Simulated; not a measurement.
Geometry relaxation, with input and output: LiNbO3 (part 2 of 3)

LiNbO3 (R3c, 10 atoms in the cell); DFT, PBE, plane waves, PAW, no spin polarisation; cutoff 420 eV, 6×6×6 k-mesh, Fermi–Dirac smearing of 0.02 eV. The structure derives from an entry of the Crystallography Open Database.

Geometry of the input (Å; fractional positions):
```
2.5758  1.4871  4.6230
-2.5758  1.4871  4.6230
0.0000  -2.9743  4.6230
Li 0.2815  0.2815  0.2815
Li 0.7815  0.7815  0.7815
Nb 0.0001  0.0001  0.0001
Nb 0.5001  0.5001  0.5001
O  0.1123  0.3584  0.7196
O  0.7196  0.1123  0.3584
O  0.3584  0.7196  0.1123
O  0.2196  0.8584  0.6123
O  0.8584  0.6123  0.2196
O  0.6123  0.2196  0.8584
```

The program's output, continued:
```
relax step   8: F+E_penalty+E_count = -12929.48078249 eV  Δ(F+E_penalty+E_count) = -1.130e-2 eV  max|allowed force component| = 1.254e-3 eV/Å  Δτ_max = 0.0000 Å  P = +0.183 GPa  Ω = 108.794 Å³  stress off target by 1.95e-1 GPa  SCF on the basis re-selected at this cell (its energy is not comparable with the rows above)  (6 SCF iters)
basis re-selected at this cell: Δ(F+E_penalty+E_count) = -1.130e-2 eV, ΔP = +0.185 GPa vs the last step (what re-selecting the basis moved, of the pressure what is left beyond the Pulay correction that the steps carried, after the strain that the cell walked since its last selection, with what the two solves' SCF thresholds leave and, on support functions, any second-order correction that the steps lacked; it is no measure of the basis error at this ecutwfc). This SCF's stress stands 1.95e-1 GPa from its target on what of the cell is left free (relax.cell.stress_tol is 5.00e-2 GPa) and its largest allowed force component is 1.25e-3 eV/Å (relax.f_tol is 5.00e-3 eV/Å): not within both, so this SCF does not close the relaxation
Crystal: 10 atoms, lattice volume = 108.953 Å³
iter 1 solved again at ethr=1.55e-7 eV; its pass at ethr=3.10e-3 eV (dr2=1.05e-4 eV) is discarded
SCF iter   1: F=—  HF=-12929.480267 eV  |F-HF|=—  |Δ(HF+E_count)|=         —  Δρ=2.85e-4  dr2=9.05e-5  ethr=1.55e-7  ⟨swp⟩=3.0  Hψ=5798  notcnv=0
preconditioner: auto → Resta (q_TF=auto, 2.522 Å⁻¹)  ε∞=5.6  [insulator: Δε(μ)=3.566 eV  Ē_g=11.516 eV  σ=0.020 eV  W_gap=1.00  n_scr=26 (ndim 8)  ℏωp=24.6 eV  f_vac=0.021  D(μ)=0.00/eV (n_scr^D=0)  ε∞_Penn≈5.6]
SCF iter   2: F=—  HF=-12929.480244 eV  |F-HF|=—  |Δ(HF+E_count)|=   2.27e-5  Δρ=1.24e-4  dr2=1.31e-5  ethr=1.33e-7  ⟨swp⟩=2.0  Hψ=1982  notcnv=0
SCF iter   3: F=—  HF=-12929.480242 eV  |F-HF|=—  |Δ(HF+E_count)|=   1.83e-6  Δρ=5.74e-5  dr2=3.87e-6  ethr=1.93e-8  ⟨swp⟩=2.8  Hψ=2049  notcnv=0
SCF iter   4: F=—  HF=-12929.480242 eV  |F-HF|=—  |Δ(HF+E_count)|=   4.43e-7  Δρ=1.48e-5  dr2=3.78e-7  ethr=5.69e-9  ⟨swp⟩=2.2  Hψ=2080  notcnv=0
SCF iter   5: F=-12929.480242 eV  HF=-12929.480242 eV  |F-HF|=3.17e-9  |Δ(HF+E_count)|=   2.00e-8  Δρ=2.37e-6  dr2=1.25e-8  ethr=1.40e-10  ⟨swp⟩=7.8  Hψ=7749  notcnv=0
SCF 9 converged in 5 iterations: F = -12929.480242 eV  dr2 = 1.25e-8
relax step   9: F+E_penalty+E_count = -12929.48024186 eV  Δ(F+E_penalty+E_count) = +5.406e-4 eV  max|allowed force component| = 3.216e-3 eV/Å  Δτ_max = 0.0013 Å  P = -0.013 GPa  Ω = 108.953 Å³  energy of the carried Pulay correction = -6.296e-4 eV  (5 SCF iters, dr2 threshold 9.51e-8 eV, accepted)
iter 1 solved again at ethr=2.01e-8 eV; its pass at ethr=3.10e-3 eV (dr2=1.37e-5 eV) is discarded
SCF iter   1: F=—  HF=-12929.480976 eV  |F-HF|=—  |Δ(HF+E_count)|=         —  Δρ=3.90e-5  dr2=8.01e-8  ethr=2.01e-8  ⟨swp⟩=3.5  Hψ=9551  notcnv=0
preconditioner: auto → Resta (q_TF=auto, 2.522 Å⁻¹)  ε∞=5.6  [insulator: Δε(μ)=3.569 eV  Ē_g=11.518 eV  σ=0.020 eV  W_gap=1.00  n_scr=26 (ndim 8)  ℏωp=24.6 eV  f_vac=0.021  D(μ)=0.00/eV (n_scr^D=0)  ε∞_Penn≈5.6]
SCF iter   2: F=—  HF=-12929.480985 eV  |F-HF|=—  |Δ(HF+E_count)|=   8.05e-6  Δρ=1.97e-5  dr2=2.96e-8  ethr=1.18e-10  ⟨swp⟩=2.0  Hψ=2454  notcnv=0
SCF iter   3: F=—  HF=-12929.480989 eV  |F-HF|=—  |Δ(HF+E_count)|=   4.66e-6  Δρ=7.24e-6  dr2=6.52e-9  ethr=4.36e-11  ⟨swp⟩=2.7  Hψ=2049  notcnv=0
SCF iter   4: F=—  HF=-12929.480990 eV  |F-HF|=—  |Δ(HF+E_count)|=   6.61e-7  Δρ=6.18e-7  dr2=6.24e-10  ethr=9.59e-12  ⟨swp⟩=2.1  Hψ=1973  notcnv=0
SCF iter   5: F=-12929.480990 eV  HF=-12929.480990 eV  |F-HF|=2.58e-10  |Δ(HF+E_count)|=   1.78e-9  Δρ=2.18e-7  dr2=5.31e-11  ethr=1.00e-12  ⟨swp⟩=4.8  Hψ=6778  notcnv=0
SCF 10 converged in 5 iterations: F = -12929.480990 eV  dr2 = 5.31e-11
relax step  10: F+E_penalty+E_count = -12929.48098983 eV  Δ(F+E_penalty+E_count) = -7.480e-4 eV  max|allowed force component| = 3.194e-3 eV/Å  Δτ_max = 0.0000 Å  P = -0.008 GPa  Ω = 108.953 Å³  stress off target by 9.15e-3 GPa  SCF on the basis re-selected at this cell (its energy is not comparable with the rows above)  (5 SCF iters)
```

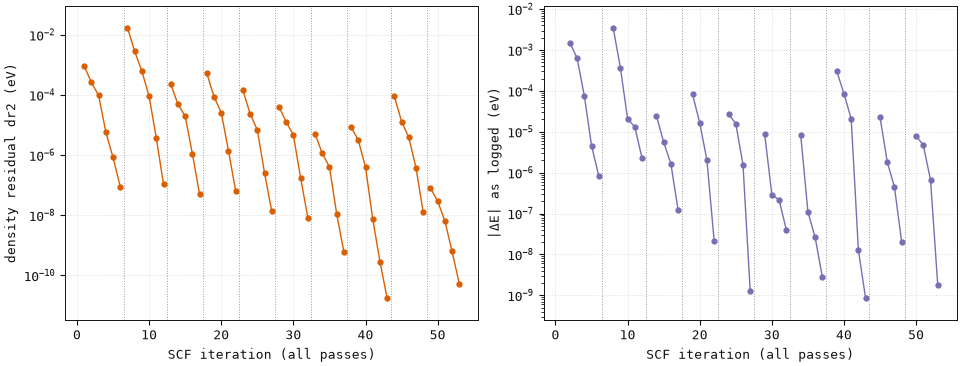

Figure 1. Convergence of the self-consistent field: density residual dr2 and size of the energy change against the SCF iteration. The dotted lines part the SCF passes of the relaxation: geometry steps, rejected trials and re-solves on a re-selected basis. The 10 passes take 5 to 6 iterations each, 53 in all.

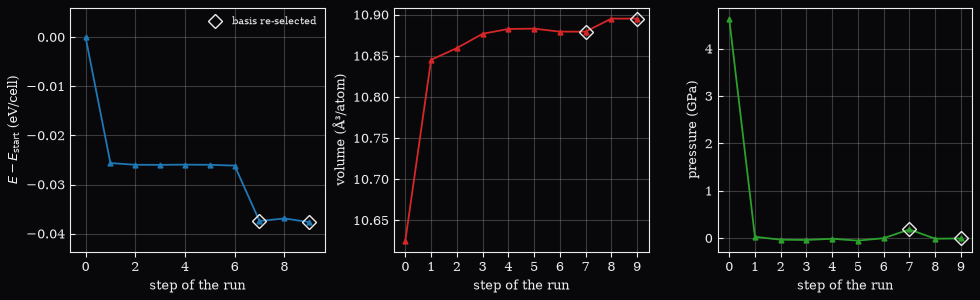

Figure 2. Progress of the relaxation, step by step (the first geometry is step 0 here and step 1 in the log).

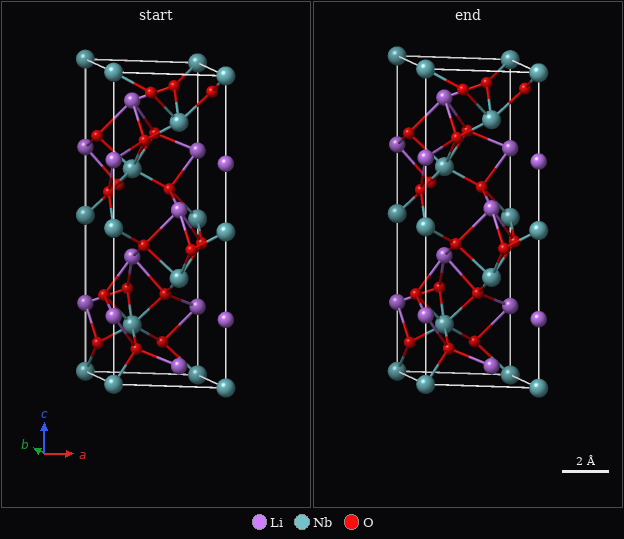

Figure 3. Before (left) and after (right) the relaxation, at one scale (ball-and-stick view of the cell 3 times as large as that of the calculation, set on its symmetry axes, seen slightly off an axis). The largest moves relative to the cell, 0.009 Å, are those of O5, O6, O7, O8, O9 and O10. By element the largest moves are O 0.009 Å, Nb 0.006 Å, Li 0.001 Å. The volume changes by +2.5 %, with a = b 5.152 → 5.190 Å (+0.7 %), c 13.869 → 14.014 Å (+1.0 %). Distances before and after: Nb3–O10 2.128 → 2.159 Å, Li1–O5 2.243 → 2.267 Å, Li1–O10 2.069 → 2.082 Å, Nb3–O5 1.878 → 1.885 Å. The space group stays R3c (No. 161). After 7 geometry steps the energy has fallen by 36.9 meV per cell of the calculation. The largest force component goes from 0.2 to 0.0032 eV/Å. Pressure: 4.64 GPa at the start and −0.01 GPa at the end. The energy change given includes the shifts at the re-selections in mid-walk, which come without any move. A last SCF at the same geometry on a re-selected plane-wave basis shifts the energy by −0.7 meV per cell of the calculation. (Atoms are counted from 1 in the order of the input.)

```
basis re-selected at this cell: Δ(F+E_penalty+E_count) = -7.480e-4 eV, ΔP = +0.005 GPa vs the last step (what re-selecting the basis moved, of the pressure what is left beyond the Pulay correction that the steps carried, after the strain that the cell walked since its last selection, with what the two solves' SCF thresholds leave and, on support functions, any second-order correction that the steps lacked; it is no measure of the basis error at this ecutwfc). This SCF's stress stands 9.15e-3 GPa from its target on what of the cell is left free (relax.cell.stress_tol is 5.00e-2 GPa) and its largest allowed force component is 3.19e-3 eV/Å (relax.f_tol is 5.00e-3 eV/Å): within both
SCF converged after 5 iterations
Free energy (F): -12929.480990 eV
Harris-Foulkes:  -12929.480990 eV  (|F-HF|=2.58e-10)
Internal energy: -12929.480990 eV  (E = F + TS)
E sigma→0 (E₀):  -12929.480990 eV
Fermi energy:    8.703909 eV
--- Per-component energies (eV) ---
  E_band       = -543.905889
  E_kinetic    = 1882.978756
  E_local      = -4345.220051  (includes V_loc(G=0)·N_el)
  E_nonlocal   = 450.077959
  E_hartree    = 1469.545606
  E_xc         = -817.016848
  E_vxc        = -1020.370814  (∫ρ·V_xc dr)
  E_paw        = -7133.728095  (= ΣΔE_a)
  E_vpaw       = -450.477869  (= ΣTr[D̂ρ^β])
  E_aug_tail   = 0.014749  (compensation charges beyond the density's cutoff)
  E_ewald      = -4436.133066
  E_smearing   = -0.000000  (= −TS)
  E_closure    = -0.000000  (closes the sum)
  Σ components = -12929.480990   (vs F -12929.480990, Δ=0.00e0)
--- Forces (eV/Å), atoms counted from 1 ---
  atom   1  Li     0.00000000    -0.00000000     0.00152851
  atom   2  Li     0.00000000     0.00000000     0.00152851
  atom   3  Nb    -0.00000000    -0.00000000     0.00184618
  atom   4  Nb     0.00000000    -0.00000000     0.00184618
  atom   5  O      0.00290257    -0.00136071    -0.00112532
  atom   6  O     -0.00027287     0.00319406    -0.00112532
  atom   7  O     -0.00262970    -0.00183334    -0.00112532
  atom   8  O      0.00262970    -0.00183334    -0.00112532
  atom   9  O     -0.00290257    -0.00136071    -0.00112532
  atom  10  O      0.00027287     0.00319406    -0.00112532
  max |Σ_I F_I| component: 2.52e-6 eV/Å
--- Stress (GPa, compression-positive) ---
       -0.009154       0.000000      -0.000000
        0.000000      -0.009154       0.000000
       -0.000000       0.000000      -0.005086
  P = ⅓ Tr σ = -0.0078 GPa (-0.078 kbar)
--- Band table (eV; the first three rows and the last of 32) ---
  k-point 0: bands = ["-47.2506", "-47.2375", "-35.7127", "-35.7104", "-23.5476", "-23.5476", "-23.4657", "-23.4053", "-23.4053", "-23.2977", "-9.9303", "-9.2744", "-9.2744", "-8.4570", "-8.2544", "-8.2544", "2.6380", "2.6380", "2.8212", "2.9017", "2.9017", "3.7454", "4.8728", "4.9432", "4.9432", "5.7429", "6.0123", "6.0123", "6.2300", "6.2313", "6.2313", "6.4329", "6.9278", "6.9278", "10.5143", "10.5143", "10.9729", "12.0096", "12.0096", "12.1413", "14.0731", "14.4019", "14.4019", "16.6551"]
  k-point 1: bands = ["-47.2497", "-47.2383", "-35.7126", "-35.7106", "-23.5397", "-23.5386", "-23.4542", "-23.4162", "-23.4153", "-23.3089", "-9.8275", "-9.2194", "-9.2172", "-8.5245", "-8.3544", "-8.3337", "2.5641", "2.6600", "2.9809", "3.1206", "3.1706", "3.8197", "4.5487", "4.6743", "4.7457", "5.6963", "5.7861", "6.0870", "6.1129", "6.4133", "6.4170", "6.4985", "6.8013", "6.8447", "10.5509", "10.5666", "10.9614", "11.8943", "12.1409", "12.1527", "14.3757", "14.3862", "14.5260", "16.5602"]
  k-point 2: bands = ["-47.2472", "-47.2407", "-35.7122", "-35.7110", "-23.5166", "-23.5135", "-23.4451", "-23.4424", "-23.4232", "-23.3395", "-9.5447", "-9.0725", "-9.0599", "-8.7380", "-8.5878", "-8.5375", "2.6852", "2.8541", "3.2299", "3.5766", "3.6740", "3.8902", "3.9181", "4.2847", "4.5353", "5.1358", "5.5049", "5.8319", "6.3593", "6.4353", "6.4680", "6.5877", "6.7071", "6.8401", "10.5655", "10.7962", "11.2765", "11.5430", "12.0530", "12.0799", "14.5597", "14.9093", "15.1561", "16.3595"]
  k-point 31: bands = ["-47.2440", "-47.2440", "-35.7116", "-35.7116", "-23.4776", "-23.4776", "-23.4776", "-23.4776", "-23.3843", "-23.3843", "-9.2319", "-9.2319", "-8.7892", "-8.7892", "-8.7892", "-8.7892", "3.5459", "3.5459", "3.5459", "3.5459", "3.7591", "3.7591", "4.3258", "4.3258", "4.3258", "4.3258", "4.7076", "4.7076", "6.3257", "6.3257", "6.6211", "6.6211", "6.6211", "6.6211", "11.4914", "11.4914", "11.6931", "11.6931", "11.6931", "11.6931", "15.3520", "15.3520", "15.3520", "15.3520"]
--- Relaxed structure (8 steps of the walk, 8 accepted, 2 SCFs on fresh bases) ---
  F+E_penalty+E_count = -12929.48098983 eV   max|allowed force component| = 3.194e-3 eV/Å   (the final SCF, on the basis selected at the relaxed cell)
  cell:  # Å, volume = 108.9526 Å³
    - [2.594750872114118, 1.4980801144951021, 4.671492354171578]
    - [-2.594750872114118, 1.4980801144951021, 4.671492354171578]
    - [2.2434816944727524e-18, -2.9961602289902043, 4.671492354171578]
  atoms:
    - { symbol: Li, position: [0.281600539943343, 0.281600539943343, 0.281600539943343] }
    - { symbol: Li, position: [0.781600539943343, 0.781600539943343, 0.781600539943343] }
    - { symbol: Nb, position: [0.0004548820504310424, 0.00045488205043104236, 0.00045488205043104247] }
    - { symbol: Nb, position: [0.500454882050431, 0.500454882050431, 0.500454882050431] }
    - { symbol: O, position: [0.11044357958552042, 0.35817033487986266, 0.7211456635408428] }
    - { symbol: O, position: [0.7211456635408425, 0.11044357958552053, 0.3581703348798627] }
    - { symbol: O, position: [0.3581703348798627, 0.7211456635408426, 0.11044357958552053] }
    - { symbol: O, position: [0.22114566354084275, 0.8581703348798627, 0.6104435795855204] }
    - { symbol: O, position: [0.8581703348798626, 0.6104435795855204, 0.22114566354084253] }
    - { symbol: O, position: [0.6104435795855204, 0.22114566354084253, 0.8581703348798626] }
```

File rho_z.tsv:
```
# z_ang	rho[e/angstrom^3]
# format = dft-planar-average/11
# lattice	2.594750872	1.498080114	4.671492354
# lattice	-2.594750872	1.498080114	4.671492354
# lattice	0.000000000	-2.996160229	4.671492354
# sites	10
# site	3	0.000000000	-0.000000000	3.946484308
# site	3	0.000000000	-0.000000000	10.953722839
# site	41	0.000000000	-0.000000000	0.006374934
# site	41	0.000000000	-0.000000000	7.013613465
# site	8	-0.642789214	-1.458646770	5.557952772
# site	8	1.584619765	0.172651596	5.557952772
# site	8	-0.941830551	1.285995174	5.557952772
# site	8	-1.652920322	-0.212084941	7.893698949
# site	8	0.642789214	1.537513459	7.893698949
# site	8	1.010131107	-1.325428519	7.893698949
0.000000	5.965283e-1
0.138744	6.212563e-1
0.277488	6.478913e-1
0.416232	6.634538e-1
0.554976	6.631107e-1
0.693720	6.504068e-1
0.832464	6.329005e-1
0.971208	6.193243e-1
1.109952	6.174251e-1
1.248696	6.298960e-1
1.387440	6.495811e-1
1.526184	6.611100e-1
1.664927	6.530510e-1
1.803671	6.292404e-1
1.942415	6.049434e-1
2.081159	5.920796e-1
2.219903	5.899231e-1
2.358647	5.895061e-1
2.497391	5.858916e-1
2.636135	5.849727e-1
2.774879	5.965283e-1
2.913623	6.212563e-1
3.052367	6.478913e-1
3.191111	6.634538e-1
3.329855	6.631107e-1
3.468599	6.504068e-1
3.607343	6.329005e-1
3.746087	6.193243e-1
3.884831	6.174251e-1
4.023575	6.298960e-1
4.162319	6.495811e-1
4.301063	6.611100e-1
4.439807	6.530510e-1
4.578551	6.292404e-1
4.717295	6.049434e-1
4.856038	5.920796e-1
4.994782	5.899231e-1
5.133526	5.895061e-1
5.272270	5.858916e-1
5.411014	5.849727e-1
```

File v_z.tsv:
```
# z_ang	v_es[eV]	v_tot[eV]
# format = dft-planar-average/11
# xc	pbe
# density_cutoff_ev	1680
# datasets	Li=:simpson_from_first_knot:soft	Nb=:simpson_from_first_knot:soft	O=:simpson_from_first_knot:soft
# lattice	2.594750872	1.498080114	4.671492354
# lattice	-2.594750872	1.498080114	4.671492354
# lattice	0.000000000	-2.996160229	4.671492354
# sites	10
# site	3	0.000000000	-0.000000000	3.946484308
# site	3	0.000000000	-0.000000000	10.953722839
# site	41	0.000000000	-0.000000000	0.006374934
# site	41	0.000000000	-0.000000000	7.013613465
# site	8	-0.642789214	-1.458646770	5.557952772
# site	8	1.584619765	0.172651596	5.557952772
# site	8	-0.941830551	1.285995174	5.557952772
# site	8	-1.652920322	-0.212084941	7.893698949
# site	8	0.642789214	1.537513459	7.893698949
# site	8	1.010131107	-1.325428519	7.893698949
0.000000	2.828016e0	-7.597743e0
0.138744	2.819445e0	-7.652656e0
0.277488	2.832753e0	-7.691166e0
0.416232	2.866555e0	-7.692151e0
0.554976	2.981246e0	-7.578661e0
0.693720	3.232599e0	-7.318053e0
0.832464	3.586713e0	-6.949276e0
0.971208	4.000306e0	-6.525782e0
1.109952	4.328139e0	-6.205586e0
1.248696	4.459164e0	-6.074931e0
1.387440	4.503416e0	-6.012284e0
1.526184	4.449980e0	-6.043852e0
1.664927	4.218779e0	-6.251783e0
1.803671	3.952941e0	-6.487679e0
1.942415	3.761590e0	-6.633455e0
2.081159	3.611858e0	-6.724788e0
2.219903	3.411722e0	-6.877571e0
2.358647	3.244955e0	-7.023886e0
2.497391	3.124232e0	-7.168553e0
2.636135	2.937187e0	-7.423918e0
2.774879	2.828016e0	-7.597743e0
2.913623	2.819445e0	-7.652656e0
3.052367	2.832753e0	-7.691166e0
3.191111	2.866555e0	-7.692151e0
3.329855	2.981246e0	-7.578661e0
3.468599	3.232599e0	-7.318053e0
3.607343	3.586713e0	-6.949276e0
3.746087	4.000306e0	-6.525782e0
3.884831	4.328139e0	-6.205586e0
4.023575	4.459164e0	-6.074931e0
4.162319	4.503416e0	-6.012284e0
4.301063	4.449980e0	-6.043852e0
4.439807	4.218779e0	-6.251783e0
4.578551	3.952941e0	-6.487679e0
4.717295	3.761590e0	-6.633455e0
4.856038	3.611858e0	-6.724788e0
4.994782	3.411722e0	-6.877571e0
5.133526	3.244955e0	-7.023886e0
5.272270	3.124232e0	-7.168553e0
5.411014	2.937187e0	-7.423918e0
```

Timing: the PBE relaxation behind this (10 atoms in its input) needed 15 s (wall time) on 8 threads of Arm Neoverse V2, with a peak memory of 0.59 GiB. Command: `dft run input.yaml --threads 8 --pin off --max-ram 20275MiB --backend cpu --events-out ev --progress --plain --runs-dir out`. The host was shared, and the program was a development build.
